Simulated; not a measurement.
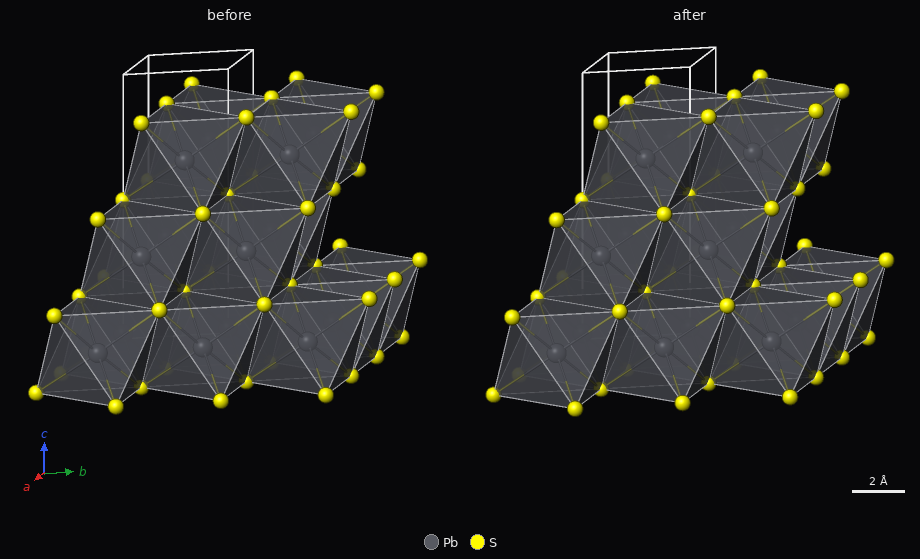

Left: a symmetric starting cell of PbS. Right: the same structure after one change, at the same scale. The picture is a polyhedral view of the conventional cell (3 times the calculation's cell), repeated 2 × 2 × 1 with one cell outlined, seen slightly off an axis. Lengths and directions refer to the drawn axes.

All numbers below come from DFT PBEsol, scalar-relativistic, plane waves, PAW. Settings: plane-wave cutoff 420 eV; k-point mesh 9 × 9 × 9; occupations gaussian; smearing width 0.02 eV; no spin polarisation.

Q: Which change leads from the left to the right?

A: The cell is strained by +0.9 % along c and +2.4 % across it (volume +5.7 %) and atoms are displaced by 0.03 Å relative to the cell: Pb 0.03 Å along +c, S 0.03 Å along −c. No relaxation follows. The starting cell wasn't computed here and needn't be at equilibrium, so pressure and forces aren't due to the change alone.

Q: And its effect?

A: The pressure is −4.6 GPa (not all of it need come from the change, since the unchanged cell can be under pressure at this level too). The principal stresses (compression positive) are −4.2 GPa along c and −4.8 GPa across it. The forces stay under 0.01 eV/Å. Among the bonded contacts that change: Pb–S 2.956 → 3.046 Å, Pb–S 3.022 → 3.043 Å. The space group (tolerance 0.01 Å) goes from R3m (No. 160) to R-3m (No. 166).

Cost: the PBEsol single point behind this (2 atoms in its input) took 6.9 s of wall time on one thread (processor not recorded). The program was a development build.
